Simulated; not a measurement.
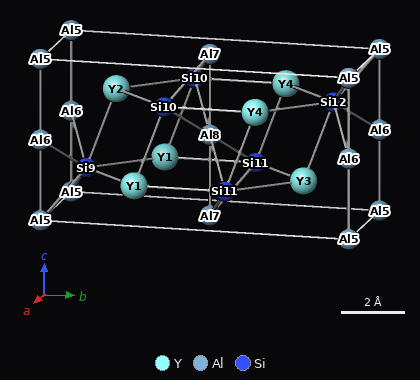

*The structure as given in the input (ball-and-stick view of the cell of the calculation, seen slightly off an axis; atoms are numbered from 1 in the order of the input). An atom can appear more than once, as a periodic image.*

## Geometry relaxation, with input and output: YAlSi (part 1 of 2)

- system: YAlSi (Cmcm, 12 atoms in the cell)
- method: DFT PBEsol, scalar-relativistic, plane waves, PAW, no spin polarisation

The structure derives from an entry of the Crystallography Open Database. It belongs to a series of runs on one base structure; here: strain along c alone, the other axes held, atoms relaxed: -6.0 %. Figures and captions count atoms from 1; the log counts them from 0 in places.

What the program printed:
```
Warning: output.stress: scf.convergence.dr2_threshold = 6.4e-8 eV (the default of a walk held to its f_tol) is looser than the 1.2e-9 eV advised for a printed stress (1e-10 eV for each atom of the cell: 12). What an SCF threshold leaves in a stress goes as its square root, and in the free energy as the threshold itself, and one threshold admits the most on a small cell: of the crystals measured, under no hybrid functional and no lock of the moments, on runs that ended without the residual-converged pass, on stresses that held no estimate of that error, the worst erred by over 100 MPa in a component at 1e-7 eV an atom and by under 5 at 1e-10. Every solve of this run answers to scf.convergence.dr2_threshold, and the tensor of one is reported: a single SCF on the reported geometry and on this run's grids (its basis.xc_grid and basis.ecutrho_ratio typed), with scf.convergence.dr2_threshold at 1.2e-9 eV or tighter, prints it and tightens no other solve. Else set scf.convergence.dr2_threshold to 1.2e-9 eV or tighter. The threshold is an SCF's pass mark: one that does not reach it within its budget of iterations ends unconverged, or closes short of it on a stop that the run arms, and scf.convergence.dr2_threshold's page says what that costs each kind of run
Engine: dft, x86_64-unknown-linux-gnu
Pseudopotentials: kind: paw
Pseudopotential: Y, paw, valence charge 11, recommended cutoff 420 eV (normal), Y.paw
Pseudopotential: Al, paw, valence charge 3, recommended cutoff 420 eV (normal), Al.paw
Pseudopotential: Si, paw, valence charge 4, recommended cutoff 420 eV (normal), Si.paw
Functional definition: PBEsol
  exchange = pbesol_x
  correlation = pbesol_c
Crystal: 12 atoms, lattice volume = 216.155 Å³
Basis set: ecut = 420 eV, 4247 PW (Γ), exchange–correlation on 54×144×72 points (8 copies of the dense FFT grid, shifted against one another)
Bands: 48, of which v1, the nominal top of the filled ones, is band 36 counted from 1 (35 counted from 0)
Symmetry: 16 space group operations
Space group: Cmcm (ITA 63), of the structure as read, at distance tolerance 6.0e-5 Å
k-points: 72 of 240
Non-local potential: Y, projectors of the file, l = 0: 3, l = 1: 2, l = 2: 2, l = 3: 1
Non-local potential: Al, projectors of the file, l = 0: 2, l = 1: 2, l = 2: 1
Non-local potential: Si, projectors of the file, l = 0: 2, l = 1: 2, l = 2: 2
PAW form: soft (Blöchl's): semilocal exchange-correlation on the pseudo side does not see the compensation charge
PAW frozen core: Y, regenerated for the run's functional, and the local potential with it (the file was generated under x = pbe(κ = 0.804, μ = 0.2195149727645171), c = pbe(β = 0.06672455060314922))
PAW frozen core: Al, regenerated for the run's functional, and the local potential with it (the file was generated under x = pbe(κ = 0.804, μ = 0.2195149727645171), c = pbe(β = 0.06672455060314922))
PAW frozen core: Si, regenerated for the run's functional, and the local potential with it (the file was generated under x = pbe(κ = 0.804, μ = 0.2195149727645171), c = pbe(β = 0.06672455060314922))
PAW one-centre angular grid: Y, 590 points (default); XC on 64 Gauss nodes
PAW one-centre angular grid: Al, 110 points (default); XC on 64 Gauss nodes
PAW one-centre angular grid: Si, 110 points (default); XC on 64 Gauss nodes
Initial density: superposition of atomic densities (neutral atoms: chi_scale 0, normalization atom), corrected by the library's trained network
Initial wavefunctions: pseudopotential atomic-orbital guess
Functional: x = pbesol(κ = 0.804, μ = 0.12345679012345678), c = pbesol(β = 0.046)
SCF iter   1: F=—  HF=-19772.102757 eV  |F-HF|=—  |Δ(HF+E_count)|=         —  Δρ=2.71e-3  dr2=1.28e-2  ethr=1.77e-3  ⟨swp⟩=6.9  Hψ=15820  notcnv=0  defer=1
preconditioner: auto → Kerker (q_TF=auto, 2.272 Å⁻¹)  [metal: Δε(μ)=0.016 eV  Ē_g=6.128 eV  σ=0.100 eV  W_gap=0.09  n_scr=42 (ndim 8)  ℏωp=16.0 eV  f_vac=0.000  D(μ)=4.57/eV (n_scr^D=22)]
SCF iter   2: F=—  HF=-19772.102455 eV  |F-HF|=—  |Δ(HF+E_count)|=   3.03e-4  Δρ=1.61e-3  dr2=4.14e-3  ethr=1.78e-5  ⟨swp⟩=1.7  Hψ=4377  notcnv=0  defer=4
SCF iter   3: F=—  HF=-19772.102132 eV  |F-HF|=—  |Δ(HF+E_count)|=   3.23e-4  Δρ=2.27e-4  dr2=2.27e-4  ethr=5.75e-6  ⟨swp⟩=2.2  Hψ=4381  notcnv=0  defer=4
SCF iter   4: F=—  HF=-19772.102246 eV  |F-HF|=—  |Δ(HF+E_count)|=   1.14e-4  Δρ=9.56e-5  dr2=4.28e-5  ethr=3.16e-7  ⟨swp⟩=2.3  Hψ=4012  notcnv=0  defer=4
iter 5 did not close the SCF: its close was put off for the readings that it lacked (scf_convergence_deferred on its scf_iter line)
SCF iter   5: F=-19772.102235 eV  HF=-19772.102236 eV  |F-HF|=5.26e-7  |Δ(HF+E_count)|=   9.78e-6  Δρ=1.37e-5  dr2=8.71e-7  ethr=5.94e-8  ⟨swp⟩=2.0  Hψ=4133  notcnv=0  defer=4
SCF iter   6: F=-19772.102236 eV  HF=-19772.102236 eV  |F-HF|=1.83e-8  |Δ(HF+E_count)|=   1.67e-7  Δρ=2.97e-6  dr2=3.52e-8  ethr=1.21e-9  ⟨swp⟩=7.6  Hψ=13768  notcnv=0
SCF 1 converged in 6 iterations: F = -19772.102236 eV  dr2 = 3.52e-8
  greatest PAW one-centre occupation: 0.992 electrons in one spin orbital (limit 2), on the Y atom at site 3 (counted from 0), in its partial waves of l = 0
relax step   1: F+E_penalty+E_count = -19772.10223556 eV  Δ(F+E_penalty+E_count) = +0.000e0 eV  max|allowed force component| = 8.204e-2 eV/Å  Δτ_max = 0.0000 Å  (6 SCF iters, dr2 threshold 1.60e-6 eV, accepted)
Initial density: handed on by an earlier stage of this run
Initial wavefunctions: those handed on with the density
iter 1 solved again at ethr=1.53e-5 eV; its pass at ethr=3.10e-3 eV (dr2=1.10e-2 eV) is discarded
SCF iter   1: F=—  HF=-19772.104887 eV  |F-HF|=—  |Δ(HF+E_count)|=         —  Δρ=1.28e-3  dr2=1.11e-2  ethr=1.53e-5  ⟨swp⟩=1.7  Hψ=9312  notcnv=0  defer=347
preconditioner: auto → Kerker (q_TF=auto, 2.272 Å⁻¹)  [metal: Δε(μ)=0.031 eV  Ē_g=6.130 eV  σ=0.100 eV  W_gap=0.18  n_scr=42 (ndim 8)  ℏωp=16.0 eV  f_vac=0.000  D(μ)=4.57/eV (n_scr^D=22)]
SCF iter   2: F=—  HF=-19772.102942 eV  |F-HF|=—  |Δ(HF+E_count)|=   1.95e-3  Δρ=7.53e-4  dr2=3.96e-3  ethr=1.53e-5  ⟨swp⟩=1.1  Hψ=3115  notcnv=0  defer=347
SCF iter   3: F=—  HF=-19772.101865 eV  |F-HF|=—  |Δ(HF+E_count)|=   1.08e-3  Δρ=9.46e-5  dr2=2.25e-5  ethr=5.50e-6  ⟨swp⟩=2.0  Hψ=4373  notcnv=0  defer=347
SCF iter   4: F=—  HF=-19772.102014 eV  |F-HF|=—  |Δ(HF+E_count)|=   1.49e-4  Δρ=2.07e-5  dr2=2.71e-6  ethr=3.13e-8  ⟨swp⟩=2.0  Hψ=4571  notcnv=0  defer=347
SCF iter   5: F=-19772.102013 eV  HF=-19772.102013 eV  |F-HF|=9.17e-10  |Δ(HF+E_count)|=   7.07e-7  Δρ=3.13e-6  dr2=1.57e-8  ethr=5.84e-10  ⟨swp⟩=10.7  Hψ=15475  notcnv=0
SCF 2 converged in 5 iterations: F = -19772.102013 eV  dr2 = 1.57e-8
relax step   2: F+E_penalty+E_count = -19772.10201344 eV  Δ(F+E_penalty+E_count) = +2.221e-4 eV  max|allowed force component| = 9.927e-2 eV/Å  Δτ_max = 0.0252 Å  (5 SCF iters, dr2 threshold 4.21e-7 eV, rejected (line search))
SCF iter   1: F=—  HF=-19772.105364 eV  |F-HF|=—  |Δ(HF+E_count)|=         —  Δρ=7.21e-4  dr2=4.03e-3  ethr=3.88e-5  ⟨swp⟩=2.0  Hψ=6453  notcnv=0  defer=324
preconditioner: auto → Kerker (q_TF=auto, 2.272 Å⁻¹)  [metal: Δε(μ)=0.009 eV  Ē_g=6.136 eV  σ=0.100 eV  W_gap=0.05  n_scr=42 (ndim 8)  ℏωp=16.0 eV  f_vac=0.000  D(μ)=4.63/eV (n_scr^D=22)]
SCF iter   2: F=—  HF=-19772.104678 eV  |F-HF|=—  |Δ(HF+E_count)|=   6.86e-4  Δρ=4.17e-4  dr2=1.38e-3  ethr=5.60e-6  ⟨swp⟩=1.0  Hψ=4032  notcnv=0  defer=324
SCF iter   3: F=—  HF=-19772.104311 eV  |F-HF|=—  |Δ(HF+E_count)|=   3.67e-4  Δρ=5.09e-5  dr2=7.08e-6  ethr=1.92e-6  ⟨swp⟩=2.0  Hψ=4348  notcnv=0  defer=324
SCF iter   4: F=—  HF=-19772.104454 eV  |F-HF|=—  |Δ(HF+E_count)|=   1.43e-4  Δρ=1.04e-5  dr2=4.13e-7  ethr=9.84e-9  ⟨swp⟩=2.1  Hψ=4647  notcnv=0  defer=324
SCF iter   5: F=-19772.104454 eV  HF=-19772.104454 eV  |F-HF|=2.04e-9  |Δ(HF+E_count)|=   8.22e-8  Δρ=1.86e-6  dr2=6.81e-9  ethr=1.39e-10  ⟨swp⟩=9.8  Hψ=14425  notcnv=0
SCF 3 converged in 5 iterations: F = -19772.104454 eV  dr2 = 6.81e-9
relax step   3: F+E_penalty+E_count = -19772.10445429 eV  Δ(F+E_penalty+E_count) = -2.219e-3 eV  max|allowed force component| = 9.113e-3 eV/Å  Δτ_max = 0.0123 Å  (5 SCF iters, accepted)
SCF iter   1: F=—  HF=-19772.104368 eV  |F-HF|=—  |Δ(HF+E_count)|=         —  Δρ=8.27e-5  dr2=1.55e-5  ethr=2.27e-6  ⟨swp⟩=2.0  Hψ=5600  notcnv=0
preconditioner: auto → Kerker (q_TF=auto, 2.272 Å⁻¹)  [metal: Δε(μ)=0.017 eV  Ē_g=6.134 eV  σ=0.100 eV  W_gap=0.10  n_scr=42 (ndim 8)  ℏωp=16.0 eV  f_vac=0.000  D(μ)=4.63/eV (n_scr^D=22)]
SCF iter   2: F=—  HF=-19772.104511 eV  |F-HF|=—  |Δ(HF+E_count)|=   1.43e-4  Δρ=4.99e-5  dr2=5.94e-6  ethr=2.15e-8  ⟨swp⟩=2.0  Hψ=4512  notcnv=0
SCF iter   3: F=-19772.104509 eV  HF=-19772.104509 eV  |F-HF|=1.13e-8  |Δ(HF+E_count)|=   1.64e-6  Δρ=4.65e-6  dr2=3.59e-8  ethr=8.89e-11  ⟨swp⟩=7.2  Hψ=16527  notcnv=0
SCF 4 converged in 3 iterations: F = -19772.104509 eV  dr2 = 3.59e-8
relax step   4: F+E_penalty+E_count = -19772.10450948 eV  Δ(F+E_penalty+E_count) = -5.520e-5 eV  max|allowed force component| = 1.273e-3 eV/Å  Δτ_max = 0.0020 Å  (3 SCF iters, accepted)
```

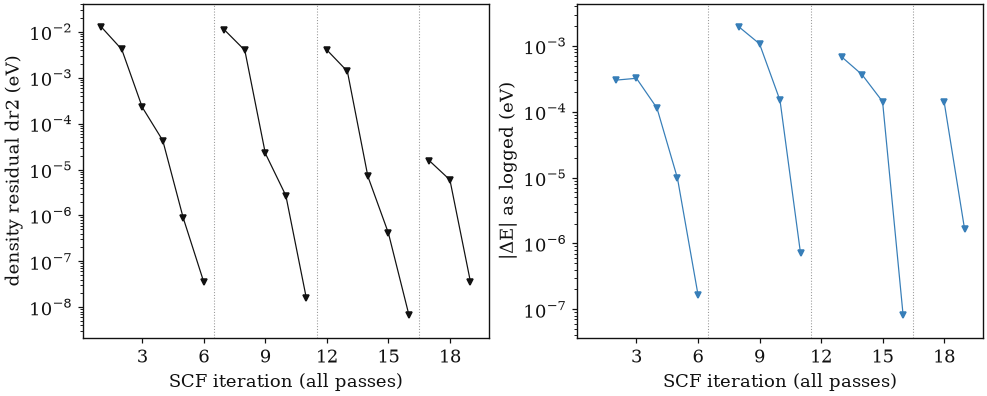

*Convergence of the self-consistent field: density residual dr2 and size of the energy change against the SCF iteration. The dotted lines part the SCF passes of the relaxation: geometry steps, rejected trials and re-solves on a re-selected basis.*

The passes take 6, 5, 5 and 3 iterations.

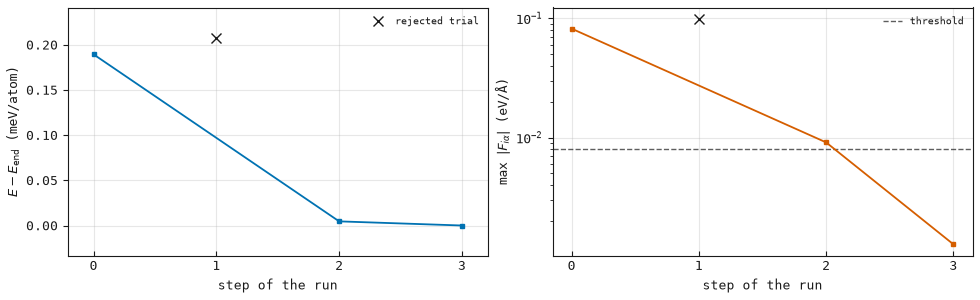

*Progress of the relaxation, step by step (the first geometry is step 0 here and step 1 in the log).*

The largest moves, 0.014 Å, are those of Y1, Y2, Y3 and Y4. By element the largest moves are Y 0.014 Å, Si 0.007 Å. Al stays in place. The lattice vectors keep their values. Among the contacts that change: Y1–Si10 2.844 → 2.852 Å, Y1–Si11 3.011 → 3.018 Å, Y1–Si9 2.883 → 2.878 Å. The space group stays Cmcm (No. 63). After 3 geometry steps the energy has fallen by 0.2 meV per atom. The largest force component goes from 0.082 to 0.0013 eV/Å. The line search rejected the trial step at point 1 (counted from 0) and went back. (Atoms are counted from 1 in the order of the input.)

```
SCF converged after 3 iterations
Free energy (F): -19772.104509 eV
Harris-Foulkes:  -19772.104509 eV  (|F-HF|=1.13e-8)
Internal energy: -19772.081354 eV  (E = F + TS)
E sigma→0 (E₀):  -19772.092932 eV
Entropy (-TS):   -0.023155 eV (-1.930 meV/atom)
Fermi energy:    10.888709 eV
--- Per-component energies (eV) ---
  E_band       = -238.100580
  E_kinetic    = 1502.596598
  E_local      = -2441.857713  (includes V_loc(G=0)·N_el)
  E_nonlocal   = 353.657491
  E_hartree    = 854.502522
  E_xc         = -1078.934264
  E_vxc        = -1117.364142  (∫ρ·V_xc dr)
  E_paw        = -14909.918212  (= ΣΔE_a)
  E_vpaw       = -244.136337  (= ΣTr[D̂ρ^β])
  E_aug_tail   = 0.000023  (compensation charges beyond the density's cutoff)
  E_ewald      = -4052.925689
  E_core_change = 0.797890  (= ΣΔE_core)
  E_smearing   = -0.023155  (= −TS)
  E_closure    = -0.000000  (closes the sum)
  Σ components = -19772.104509   (vs F -19772.104509, Δ=0.00e0)
--- Forces (eV/Å), atoms counted from 1 ---
  atom   1  Y      0.00000000     0.00064827     0.00000000
  atom   2  Y     -0.00000000    -0.00064827    -0.00000000
  atom   3  Y      0.00000000     0.00064827     0.00000000
  atom   4  Y     -0.00000000    -0.00064827    -0.00000000
  atom   5  Al     0.00000000     0.00000000    -0.00000000
  atom   6  Al    -0.00000000     0.00000000    -0.00000000
  atom   7  Al     0.00000000     0.00000000    -0.00000000
  atom   8  Al    -0.00000000     0.00000000    -0.00000000
  atom   9  Si    -0.00000000    -0.00127312    -0.00000000
  atom  10  Si     0.00000000     0.00127312     0.00000000
  atom  11  Si    -0.00000000    -0.00127312    -0.00000000
  atom  12  Si     0.00000000     0.00127312     0.00000000
  max |Σ_I F_I| component: 1.73e-18 eV/Å
--- Stress (GPa, compression-positive) ---
        2.968247       0.000000      -0.000000
       -0.000000       2.431262      -0.000000
       -0.000000      -0.000000      15.581194
  P = ⅓ Tr σ = 6.9936 GPa (69.936 kbar)
--- Band table (eV; the first three rows and the last of 72) ---
```

Run time: the PBEsol relaxation behind this (12 atoms in its input) took 41 s (wall time) on one thread of AMD EPYC 9R45 (Zen 5), with a peak memory of 0.86 GiB. The command was `dft run input.yaml --threads 1 --pin off --max-ram 2560MiB --backend cpu --events-out ev --progress --plain --runs-dir out`. The host was shared, and the program was a development build.
